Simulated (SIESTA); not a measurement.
# LiF: 7 runs along one coordinate

System: LiF (Fm-3m, 2 atoms in the cell).
Method: Kohn-Sham DFT of a periodic cell, PBE, PseudoDojo 0.4 standard, converted to PSML, no spin polarisation (SIESTA 5.4.2).

The 7 runs differ only in the geometry, by an even scaling of the cell at fixed fractional positions. The structure derives from an entry of the Crystallography Open Database.

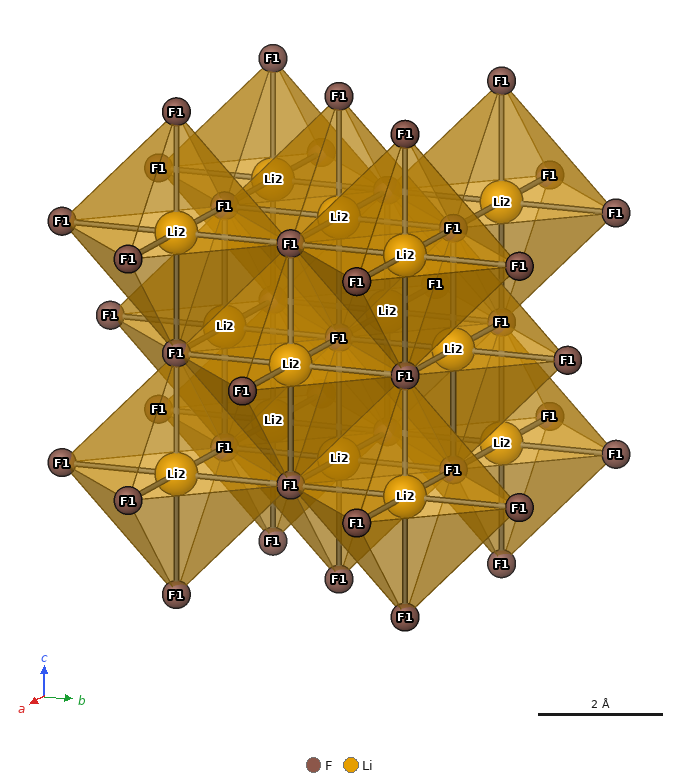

Figure 1. The structure of run 4 (polyhedral view of the cell 4 times as large as that of the calculation, set on its symmetry axes, seen slightly off an axis; polyhedra are completed across the faces of the cell; atoms are numbered from 1 in the order of the input). An atom can appear more than once, as a periodic image.

## Input of run 4
```
SystemName                      Griceite
SystemLabel                     LiF
NumberOfSpecies                 2
NumberOfAtoms                   2
%block ChemicalSpeciesLabel
  1   9 F
  2   3 Li
%endblock ChemicalSpeciesLabel

LatticeConstant                 1.0 Ang
%block LatticeVectors
     0.0000000000     2.0140000000     2.0140000000
     2.0140000000     0.0000000000     2.0140000000
     2.0140000000     2.0140000000     0.0000000000
%endblock LatticeVectors
AtomicCoordinatesFormat         Fractional
%block AtomicCoordinatesAndAtomicSpecies
     0.5000000000     0.5000000000     0.5000000000  1  F
     0.0000000000     0.0000000000     0.0000000000  2  Li
%endblock AtomicCoordinatesAndAtomicSpecies

%block kgrid.MonkhorstPack
   11   0   0  0.0
    0  11   0  0.0
    0   0  11  0.0
%endblock kgrid.MonkhorstPack
XC.Functional                   GGA
XC.Authors                      PBE
PAO.BasisSize                   DZP
PAO.EnergyShift                 0.003 Ry
Mesh.Cutoff                     800 Ry
OccupationFunction              FD
ElectronicTemperature           0.05 eV
MaxSCFIterations                120
SCF.MustConverge                false
SCF.Mixer.Method                Pulay
SCF.Mixer.Weight                0.25
SCF.Mixer.History               8
SCF.DM.Tolerance                5.0e-05
SCF.H.Tolerance                 1.0e-03 eV
WriteForces                     true
Charge.Mulliken                 end
Charge.Hirshfeld                end
Charge.Voronoi                  end
SaveRho                         true
SaveElectrostaticPotential      true
%block PAO.PolarizationScheme
  Li non-perturbative
%endblock PAO.PolarizationScheme
%block PAO.Basis
  Li 3
  n=1 0 2
    2.782 0.000
  n=2 0 2
    9.500 0.000
  n=2 1 1
    9.500
%endblock PAO.Basis
```

Command:
```bash
siesta LiF.fdf > LiF.out 2>&1
```

Run 6 has the same physical settings and fractional positions; its lattice vectors (Å) are:
```
   0.000000    2.040503    2.040503
   2.040503    0.000000    2.040503
   2.040503    2.040503    0.000000
```

## Results, with one run withheld

| run | volume per atom (Å³) | free energy per atom, from the lowest run given (meV) | pressure (GPa) | gap on the mesh (eV) |
| --- | --- | --- | --- | --- |
| 1 | 7.679 | 17.38 | 7.96 | 9.59 |
| 2 | 7.842 | 10.34 | 5.89 | 9.39 |
| 3 | 8.006 | 5.29 | 4.13 | 9.20 |
| 4 | 8.169 | 1.88 | 2.61 | 9.02 |
| 5 | 8.333 | 0.00 | 1.14 | 8.85 |
| 6 | 8.496 | ? | ? | ? |
| 7 | 8.659 | 0.49 | −1.54 | 8.53 |

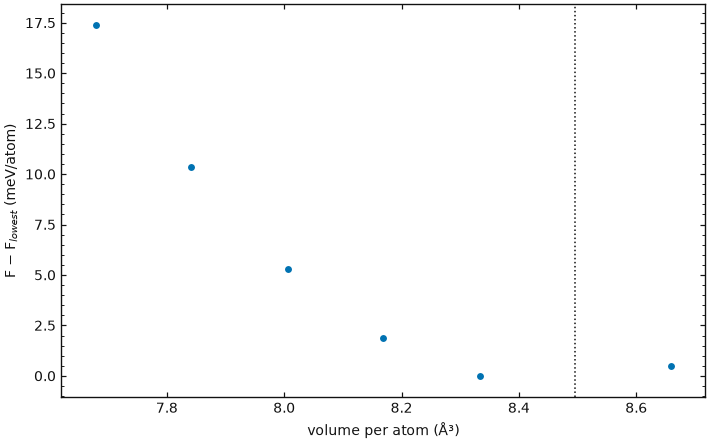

Figure 2. Free energy per atom of the runs given; the dotted line marks run 6.

Estimate the energy of run 6 from the others.

A cubic polynomial in V^(−2/3) (the Birch–Murnaghan form), fitted to the 6 runs given, misses them by at most 0.04 meV per atom. With x = V^(−2/3) − 0.24785 Å⁻², it reads F = 3.0163 + 967.19 x + 68028 x² − 23661 x³ (meV per atom). At run 6 it gives −0.39 meV per atom, and the run itself gives −0.36. The slope of the fit gives a pressure −dF/dV of −0.25 GPa there, and the run prints −0.13 GPa. The two needn't agree exactly: the fit is approximate, and the printed stress carries an error of its own. The fit has its minimum at 8.465 Å³ per atom, where V d²F/dV² gives 66.8 GPa: the bulk modulus at this level, since symmetry fixes the shape and the positions. The gap on the mesh goes, without turning, from 9.59 eV in run 1 to 8.53 eV in run 7; run 6 has 8.69 eV. These are gaps of this functional on this mesh, which can miss the band edges; they aren't the measured gap.

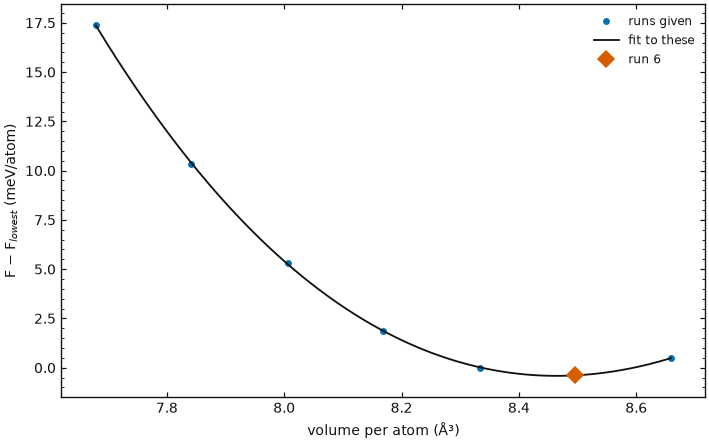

Figure 3. The fit and the withheld run.

## Some lines of the output (run 6)
```
[...]
outcell: Cell volume (Ang**3)        :     16.9919
stepf: Fermi-Dirac step function
siesta: Etot    =      -869.980270
siesta: FreeEng =      -869.980270
        iscf     Eharris(eV)        E_KS(eV)     FreeEng(eV)     dDmax    Ef(eV) dHmax(eV)
siesta: E_KS(eV) =             -870.3381
siesta: E_KS - E_eggbox =      -870.3381
siesta: Etot    =      -870.338143
siesta: FreeEng =      -870.338143
siesta:         Fermi =     -11.575608
siesta: Cell volume =         16.991892 Ang**3
    Orbital volume contribution        =           1.830874 eV
```

Notes: Points of doubt noted for this run: mulliken charges mean little with such far-reaching orbitals. With a small basis of atomic orbitals these values can differ much from converged plane-wave results.

Cost: 7 timed runs behind this (PBE single point; inputs of 2 atoms) needed 29 to 43 s of wall time each (median 32 s), on one thread of Arm Neoverse V2. The hosts were shared with other jobs.
